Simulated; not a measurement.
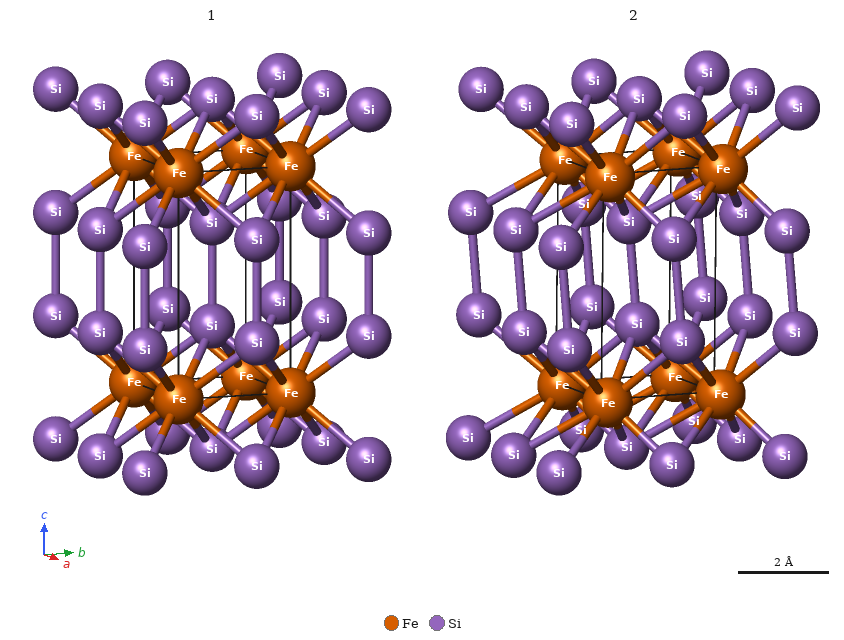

Two geometries of crystalline FeSi2 (built on the FeSi2-type type): one is the relaxed structure, the other was perturbed away from it. The picture is a ball-and-stick view of the cell of the calculation, seen slightly off an axis.

Computed with DFT PBE, scalar-relativistic, plane waves, PAW. Set-up: plane-wave cutoff 420 eV; k-point mesh 12 × 12 × 8; occupations gaussian; smearing width 0.05 eV; collinear spin.

### Which one is perturbed?

Structure 2 is the perturbed one. The cell is strained by +1.5 % roughly along [1 3 1], +1.3 % roughly along a, −1.2 % roughly along [0 1 −1] (volume +1.5 %) and atoms are displaced by up to 0.18 Å (root mean square over those that move 0.14 Å) relative to the cell: Fe 0.16 Å roughly along [1 3 −1]. No relaxation follows. Energy change: +140 meV per atom. The pressure goes from 0.0 to 3.3 GPa. The principal stresses (compression positive) are 16.7 GPa along [2 3 −2], −0.2 GPa roughly along [3 0 1], −6.7 GPa roughly along [0 3 1]. The largest force is 3.2 eV/Å, on the Fe atom, along [−1 −2 1]. The forces mostly point back along the displacements (cosine −0.89). It is metallic before and after. Near-neighbour distances before and after: Fe–Si 2.369 → 2.078 to 2.603 Å, Si–Si 2.341 → 2.327 Å. The space group (tolerance 0.01 Å) goes from P4/mmm (No. 123) to P1 (No. 1).

Wall time of the runs with 3 atoms in the input: PBE cell relaxation, 22 s; PBE single point, 1.8 min. They ran on 4 threads of Arm Neoverse V1. Launch command: `dft run input.yaml --threads 4 --pin off --max-ram 7168MiB --backend cpu --events-out ev --progress --plain --runs-dir out`. This isn't a like-for-like benchmark. The hosts were shared with other jobs. The program was a development build.
